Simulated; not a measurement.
Run report: ZrS, geometry relaxation (part 3 of 3)

ZrS (slab, 20 atoms in the cell); DFT PBEsol, scalar-relativistic, plane waves, PAW, no spin polarisation; cutoff 420 eV, 8×6×1 k-mesh, Gaussian smearing of 0.1 eV. The structure derives from an entry of the Crystallography Open Database. It belongs to a series of runs on one base structure; here: (2 1 0) slab, atoms relaxed.

### Trajectory as extended XYZ, continued
```
20
Lattice="5.1662 0.0000 0.0000 -2.5831 5.7759 0.0000 0.0000 0.0000 25.3967" Properties=species:S:1:pos:R:3:forces:R:3 step=6 energy=-50163.50818
Zr    2.5907    2.4540    7.8034    0.0010  -0.0405   0.2186
S     0.0071    2.3072    7.3470   -0.0011  -0.0668  -0.0484
Zr    0.0007    4.4203    8.8520    0.0026  -0.0631   0.0496
S     2.5846    4.8245    8.4339   -0.0036  -0.1691   0.0442
Zr    0.0005    1.1900    9.8212   -0.0044   0.1109   0.0754
S     2.5857    1.0505    9.7305    0.0043   0.0942  -0.1975
Zr    2.5915    3.4228   10.7179   -0.0148  -0.0362   0.0603
S     0.0063    3.4834   11.1268    0.0155   0.0969  -0.1542
Zr    2.6102    0.1796   12.0598    0.0125   0.1133   0.0036
S     0.0227   -0.1709   12.1587   -0.0010   0.1835  -0.0509
Zr   -0.0272    2.1307   13.3369   -0.0125  -0.1134  -0.0035
S     2.5604    2.4812   13.2380    0.0011  -0.1834   0.0510
Zr    2.5747    4.6635   14.6788    0.0149   0.0361  -0.0604
S    -0.0063    4.6029   14.2699   -0.0156  -0.0969   0.1542
Zr    2.5825    1.1204   15.5754    0.0043  -0.1108  -0.0754
S    -0.0026    1.2598   15.6662   -0.0042  -0.0942   0.1974
Zr   -0.0007    3.6660   16.5447   -0.0027   0.0631  -0.0496
S     2.5815    3.2618   16.9627    0.0036   0.1691  -0.0441
Zr   -0.0076   -0.1436   17.5933   -0.0009   0.0403  -0.2187
S     2.5760    0.0031   18.0497    0.0011   0.0668   0.0485
20
Lattice="5.1662 0.0000 0.0000 -2.5831 5.7759 0.0000 0.0000 0.0000 25.3967" Properties=species:S:1:pos:R:3:forces:R:3 step=8 energy=-50163.58878
Zr    2.5926    2.4183    7.7824   -0.0074   0.0754  -0.1000
S     0.0079    2.2395    7.2771    0.0077   0.0219   0.0514
Zr    0.0003    4.2964    8.8574   -0.0009  -0.0523   0.0095
S     2.5832    4.7428    8.5723    0.0059   0.0108  -0.0567
Zr    0.0063    1.2745    9.7984    0.0050   0.0496   0.0128
S     2.5929    0.9788    9.6512   -0.0022  -0.1179   0.0514
Zr    2.5919    3.3074   10.8172   -0.0056  -0.0039   0.0583
S     0.0104    3.5212   11.1864   -0.0070   0.0034   0.0147
Zr    2.6318    0.2442   12.0338   -0.0021  -0.1296  -0.0053
S     0.0427   -0.1262   12.0528   -0.0025  -0.1173  -0.0075
Zr   -0.0488    2.0662   13.3628    0.0021   0.1296   0.0053
S     2.5403    2.4366   13.3439    0.0025   0.1173   0.0075
Zr    2.5743    4.7789   14.5795    0.0057   0.0038  -0.0584
S    -0.0104    4.5651   14.2103    0.0069  -0.0034  -0.0147
Zr    2.5768    1.0359   15.5983   -0.0050  -0.0496  -0.0128
S    -0.0099    1.3316   15.7455    0.0022   0.1180  -0.0514
Zr   -0.0003    3.7900   16.5393    0.0009   0.0522  -0.0094
S     2.5830    3.3435   16.8244   -0.0059  -0.0108   0.0566
Zr   -0.0095   -0.1080   17.6143    0.0074  -0.0754   0.1001
S     2.5752    0.0709   18.1196   -0.0076  -0.0219  -0.0514
20
Lattice="5.1662 0.0000 0.0000 -2.5831 5.7759 0.0000 0.0000 0.0000 25.3967" Properties=species:S:1:pos:R:3:forces:R:3 step=9 energy=-50163.59504
Zr    2.5924    2.4133    7.7810   -0.0040   0.0131  -0.0670
S     0.0087    2.2200    7.2813    0.0049   0.0309   0.0109
Zr    0.0020    4.2726    8.8559   -0.0004   0.0118  -0.0183
S     2.5854    4.7366    8.5748   -0.0051  -0.0086  -0.0157
Zr    0.0070    1.2775    9.8049    0.0169   0.0014   0.0108
S     2.5933    0.9567    9.6450   -0.0013  -0.0424   0.0311
Zr    2.5839    3.2885   10.8218   -0.0012   0.0110   0.0224
S     0.0027    3.5220   11.1889   -0.0086  -0.0242   0.0275
Zr    2.6279    0.2391   12.0357   -0.0115  -0.0413   0.0340
S     0.0386   -0.1386   12.0487    0.0030  -0.0130   0.0024
Zr   -0.0448    2.0713   13.3610    0.0115   0.0413  -0.0339
S     2.5445    2.4490   13.3480   -0.0030   0.0130  -0.0024
Zr    2.5822    4.7978   14.5749    0.0012  -0.0110  -0.0223
S    -0.0026    4.5642   14.2078    0.0086   0.0242  -0.0275
Zr    2.5761    1.0329   15.5917   -0.0169  -0.0014  -0.0107
S    -0.0102    1.3537   15.7516    0.0013   0.0424  -0.0311
Zr   -0.0020    3.8137   16.5408    0.0004  -0.0118   0.0182
S     2.5807    3.3497   16.8218    0.0051   0.0086   0.0157
Zr   -0.0093   -0.1029   17.6157    0.0040  -0.0130   0.0669
S     2.5744    0.0904   18.1154   -0.0049  -0.0309  -0.0108
20
Lattice="5.1662 0.0000 0.0000 -2.5831 5.7759 0.0000 0.0000 0.0000 25.3967" Properties=species:S:1:pos:R:3:forces:R:3 step=11 energy=-50163.59814
Zr    2.6052    2.4130    7.7766    0.0126  -0.0110   0.0436
S     0.0223    2.2327    7.2867   -0.0077  -0.0267  -0.0338
Zr   -0.0181    4.2815    8.8557    0.0127  -0.0119   0.0071
S     2.5662    4.7356    8.5690   -0.0083   0.0133  -0.0006
Zr    0.0316    1.2732    9.8042    0.0344   0.0139   0.0156
S     2.6139    0.9574    9.6503    0.0033   0.0277  -0.0068
Zr    2.5663    3.2916   10.8234   -0.0507  -0.0159  -0.0275
S    -0.0149    3.5170   11.1830   -0.0117  -0.0036   0.0003
Zr    2.6265    0.2268   12.0413   -0.0166   0.0404   0.0206
S     0.0378   -0.1394   12.0525    0.0131   0.0119  -0.0046
Zr   -0.0435    2.0836   13.3554    0.0166  -0.0404  -0.0207
S     2.5453    2.4497   13.3442   -0.0132  -0.0119   0.0045
Zr    2.5999    4.7947   14.5733    0.0507   0.0160   0.0275
S     0.0149    4.5693   14.2137    0.0117   0.0037  -0.0003
Zr    2.5515    1.0372   15.5925   -0.0344  -0.0138  -0.0156
S    -0.0309    1.3530   15.7463   -0.0033  -0.0277   0.0068
Zr    0.0181    3.8048   16.5410   -0.0126   0.0118  -0.0070
S     2.5999    3.3507   16.8276    0.0083  -0.0133   0.0006
Zr   -0.0222   -0.1027   17.6200   -0.0126   0.0110  -0.0434
S     2.5607    0.0777   18.1100    0.0077   0.0267   0.0337
20
Lattice="5.1662 0.0000 0.0000 -2.5831 5.7759 0.0000 0.0000 0.0000 25.3967" Properties=species:S:1:pos:R:3:forces:R:3 step=13 energy=-50163.63713
Zr    2.6517    2.4005    7.7745    0.0390  -0.0116   0.1437
S     0.0704    2.2253    7.2960   -0.0054  -0.0268  -0.0607
Zr   -0.0458    4.2735    8.8548   -0.0202   0.0063  -0.0209
S     2.5350    4.7245    8.5739   -0.0397   0.0131   0.0532
Zr    0.1238    1.2759    9.8161    0.1067   0.0307  -0.0294
S     2.6950    0.9474    9.6598   -0.0145   0.0744   0.0141
Zr    2.4470    3.2751   10.8319   -0.0917  -0.0339  -0.0932
S    -0.1272    3.5173   11.1813    0.0119  -0.0106  -0.0398
Zr    2.6239    0.2214   12.0591   -0.0201   0.0651  -0.0200
S     0.0416   -0.1476   12.0451    0.0150   0.0230   0.0019
Zr   -0.0408    2.0890   13.3375    0.0201  -0.0652   0.0199
S     2.5415    2.4580   13.3516   -0.0150  -0.0230  -0.0020
Zr    2.7192    4.8111   14.5648    0.0915   0.0340   0.0931
S     0.1273    4.5690   14.2154   -0.0117   0.0107   0.0399
Zr    2.4593    1.0345   15.5806   -0.1066  -0.0307   0.0293
S    -0.1120    1.3630   15.7368    0.0145  -0.0745  -0.0142
Zr    0.0459    3.8128   16.5418    0.0203  -0.0063   0.0212
S     2.6312    3.3618   16.8228    0.0397  -0.0132  -0.0532
Zr   -0.0686   -0.0902   17.6222   -0.0390   0.0115  -0.1435
S     2.5126    0.0851   18.1007    0.0054   0.0268   0.0606
20
Lattice="5.1662 0.0000 0.0000 -2.5831 5.7759 0.0000 0.0000 0.0000 25.3967" Properties=species:S:1:pos:R:3:forces:R:3 step=15 energy=-50163.65555
Zr    2.6699    2.4106    7.7929    0.0286  -0.0131   0.0307
S     0.0862    2.2398    7.2965   -0.0101  -0.0059  -0.0097
Zr   -0.0693    4.2945    8.8499   -0.0127  -0.0353   0.0239
S     2.5112    4.7384    8.5794   -0.0175   0.0006   0.0186
Zr    0.1552    1.2804    9.8140    0.0859   0.0591  -0.0100
S     2.7221    0.9587    9.6752   -0.0155   0.0558   0.0285
Zr    2.4188    3.2822   10.8288   -0.0816  -0.0324  -0.0546
S    -0.1518    3.5184   11.1716    0.0053  -0.0037  -0.0245
Zr    2.6242    0.2194   12.0651   -0.0298   0.0277  -0.0101
S     0.0425   -0.1445   12.0455    0.0192  -0.0077   0.0131
Zr   -0.0411    2.0910   13.3316    0.0298  -0.0277   0.0100
S     2.5406    2.4548   13.3512   -0.0193   0.0077  -0.0131
Zr    2.7474    4.8041   14.5679    0.0815   0.0325   0.0546
S     0.1518    4.5679   14.2251   -0.0053   0.0037   0.0245
Zr    2.4279    1.0300   15.5827   -0.0859  -0.0591   0.0100
S    -0.1391    1.3517   15.7215    0.0156  -0.0558  -0.0284
Zr    0.0693    3.7918   16.5468    0.0127   0.0353  -0.0239
S     2.6550    3.3479   16.8173    0.0175  -0.0007  -0.0186
Zr   -0.0868   -0.1003   17.6038   -0.0286   0.0131  -0.0307
S     2.4969    0.0706   18.1002    0.0102   0.0059   0.0098
20
Lattice="5.1662 0.0000 0.0000 -2.5831 5.7759 0.0000 0.0000 0.0000 25.3967" Properties=species:S:1:pos:R:3:forces:R:3 step=16 energy=-50163.66739
Zr    2.7048    2.4137    7.8027   -0.0140   0.0168  -0.0010
S     0.1131    2.2553    7.2990    0.0000   0.0045   0.0032
Zr   -0.0877    4.3034    8.8599   -0.0043   0.0103   0.0107
S     2.4905    4.7433    8.5907   -0.0035  -0.0088   0.0133
Zr    0.1952    1.2973    9.8103   -0.0039  -0.0382   0.0056
S     2.7525    0.9703    9.6923    0.0043  -0.0067  -0.0204
Zr    2.3616    3.2789   10.8265    0.0479   0.0272   0.0096
S    -0.2012    3.5105   11.1768   -0.0215   0.0026  -0.0603
Zr    2.5814    0.2165   12.0648   -0.0234   0.0331   0.0078
S     0.0112   -0.1449   12.0450    0.0046   0.0193   0.0121
Zr    0.0017    2.0939   13.3319    0.0234  -0.0331  -0.0078
S     2.5719    2.4553   13.3517   -0.0046  -0.0193  -0.0121
Zr    2.8046    4.8074   14.5702   -0.0479  -0.0272  -0.0095
S     0.2012    4.5758   14.2199    0.0215  -0.0026   0.0603
Zr    2.3879    1.0131   15.5864    0.0039   0.0382  -0.0056
S    -0.1695    1.3401   15.7044   -0.0043   0.0067   0.0204
Zr    0.0877    3.7829   16.5368    0.0043  -0.0103  -0.0106
S     2.6757    3.3430   16.8059    0.0035   0.0088  -0.0133
Zr   -0.1217   -0.1033   17.5940    0.0140  -0.0169   0.0009
S     2.4700    0.0551   18.0977    0.0000  -0.0045  -0.0032
20
Lattice="5.1662 0.0000 0.0000 -2.5831 5.7759 0.0000 0.0000 0.0000 25.3967" Properties=species:S:1:pos:R:3:forces:R:3 step=18 energy=-50163.66977
Zr    2.6848    2.4138    7.8065    0.0151  -0.0052   0.0073
S     0.0985    2.2538    7.3055   -0.0181   0.0007  -0.0046
Zr   -0.0968    4.3075    8.8592    0.0044   0.0031   0.0014
S     2.4813    4.7440    8.5867    0.0000   0.0042   0.0016
Zr    0.1880    1.2850    9.8154    0.0112   0.0043  -0.0003
S     2.7458    0.9697    9.6963   -0.0067  -0.0049  -0.0084
Zr    2.3654    3.2867   10.8234   -0.0046   0.0010  -0.0021
S    -0.2042    3.5045   11.1690   -0.0006   0.0014   0.0016
Zr    2.5448    0.2152   12.0686   -0.0020   0.0040  -0.0070
S    -0.0179   -0.1442   12.0544   -0.0041   0.0005  -0.0006
Zr    0.0382    2.0952   13.3281    0.0020  -0.0040   0.0069
S     2.6010    2.4546   13.3423    0.0041  -0.0005   0.0006
Zr    2.8008    4.7996   14.5733    0.0046  -0.0010   0.0021
S     0.2042    4.5819   14.2277    0.0006  -0.0014  -0.0016
Zr    2.3950    1.0254   15.5813   -0.0112  -0.0043   0.0003
S    -0.1628    1.3407   15.7004    0.0067   0.0049   0.0084
Zr    0.0968    3.7788   16.5374   -0.0044  -0.0031  -0.0013
S     2.6849    3.3423   16.8100    0.0000  -0.0042  -0.0016
Zr   -0.1018   -0.1034   17.5902   -0.0150   0.0052  -0.0074
S     2.4846    0.0566   18.0911    0.0181  -0.0007   0.0046
```

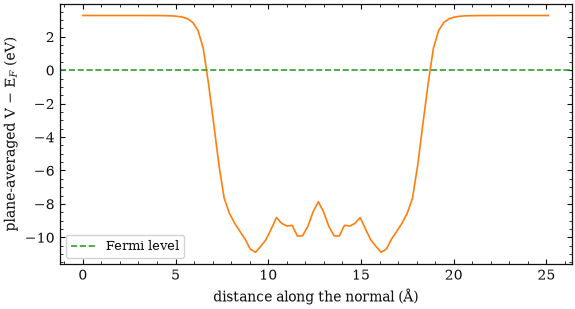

Plane average of the electrostatic potential energy of an electron across the cell, from the Fermi level. The vacuum level lies 3.27 eV above the Fermi level.

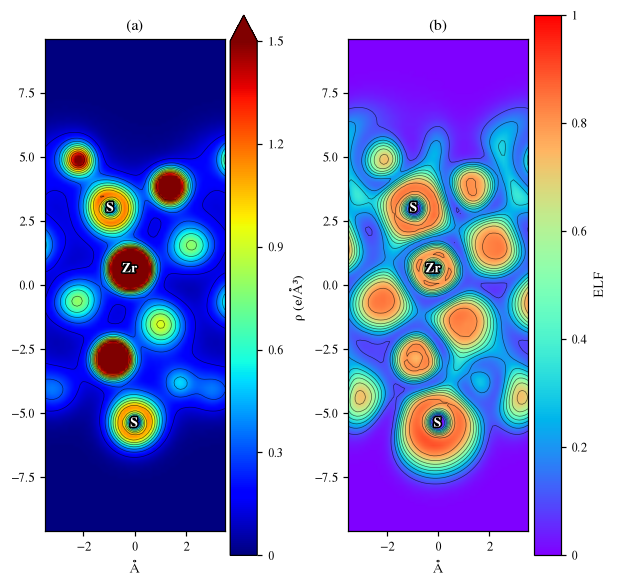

(a) valence pseudo-density; (b) ELF on the (11̄0) plane of the calculation cell, a cut from vacuum to vacuum. Zr–S (2.50 Å): ρ is about 0.42 e/Å³ halfway; the ELF is about 0.25 at the midpoint (no shared pair; the contact is polar). The density dies away to nearly zero in the vacuum. The strong features right at Zr lie inside the PAW spheres (semicore, d or f shells) and say nothing about bonding. The fields are those of the smooth PAW valence density.

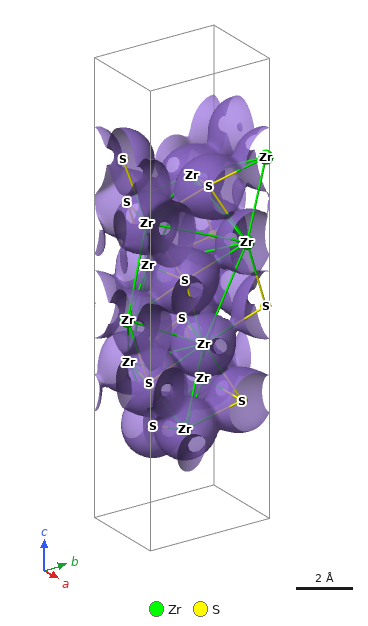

Isosurface of the valence pseudo-density at 0.3 e/Å³ (purple), seen slightly off an axis. Sticks mark near contacts. At this value the density is joined into sheets; it holds about 80 % of the electrons treated as valence (semicore included). It is pinched off along the Zr–Zr (3.12 Å) contacts. On the grid the lowest density along these lines, outside the cores, is 0.57 e/Å³ (Zr–S, 2.38 Å), 0.22 e/Å³ (Zr–Zr, 3.12 Å), 0.48 e/Å³ (Zr–S, 2.45 Å) and 0.42 e/Å³ (Zr–S, 2.50 Å).

This output came from the following input.

### The input
```yaml
crystal:
  lattice:
    - [5.1661507006, 0.0, 0.0]
    - [-2.5830753503, 5.7759320743, 0.0]
    - [0.0, 0.0, 25.3966777337]
  atoms:
    - { symbol: Zr, position: [0.7, 0.4, 0.295314217] }
    - { symbol: S, position: [0.2, 0.4, 0.295314217] }
    - { symbol: Zr, position: [0.4, 0.8, 0.3407999466] }
    - { symbol: S, position: [0.9, 0.8, 0.3407999466] }
    - { symbol: Zr, position: [0.1, 0.2, 0.3862856761] }
    - { symbol: S, position: [0.6, 0.2, 0.3862856761] }
    - { symbol: Zr, position: [0.8, 0.6, 0.4317714057] }
    - { symbol: S, position: [0.3, 0.6, 0.4317714057] }
    - { symbol: Zr, position: [0.5, 0.0, 0.4772571352] }
    - { symbol: S, position: [0.0, 0.0, 0.4772571352] }
    - { symbol: Zr, position: [0.2, 0.4, 0.5227428648] }
    - { symbol: S, position: [0.7, 0.4, 0.5227428648] }
    - { symbol: Zr, position: [0.9, 0.8, 0.5682285943] }
    - { symbol: S, position: [0.4, 0.8, 0.5682285943] }
    - { symbol: Zr, position: [0.6, 0.2, 0.6137143239] }
    - { symbol: S, position: [0.1, 0.2, 0.6137143239] }
    - { symbol: Zr, position: [0.3, 0.6, 0.6592000534] }
    - { symbol: S, position: [0.8, 0.6, 0.6592000534] }
    - { symbol: Zr, position: [0.0, 0.0, 0.704685783] }
    - { symbol: S, position: [0.5, 0.0, 0.704685783] }
basis:
  ecutwfc: 420
kpoints:
  mp_grid: { grid: [8, 6, 1] }
hamiltonian:
  xc: pbesol
scf:
  occupations: { method: gaussian, width: 0.1 }
output:
  forces: true
  eigenvalues: true
  write_density: true
  write_potential: true
  elf: true
  volumetric_format: npy
relax:
  adjacent_minimum: "off"
  f_tol: 0.02
  max_steps: 60
efield:
  axis: 3
  dipole_correction: true
  ramp_width: 0.04
```

Launch command:
```bash
dft run input.yaml --threads 2 --pin off --max-ram 5120MiB --backend cpu --events-out ev --progress --plain --runs-dir out
```

### Summary

- outcome: converged
- electrons treated: 180
- free energy: −50163.6698 eV
- work function, top face: 3.27 eV
- work function, bottom face: 3.27 eV
- Fermi energy: 5.042 eV
- gap on the k-point mesh: none (metallic)
- final volume: 757.82 Å³
- work function (upper face): 3.27 eV
- largest force (length of the vector) at the end: 0.019 eV/Å
- hardware: 2 threads of Arm Neoverse V1, 24 GiB of memory available, shared host
- wall time: 63 min (CPU time 2.1 h)
- peak memory: 2.3 GiB

### Notes

Warnings of the run: the k-point mesh lowers the symmetry that the run can use; the exchange-correlation potential is rough where the density is thin.
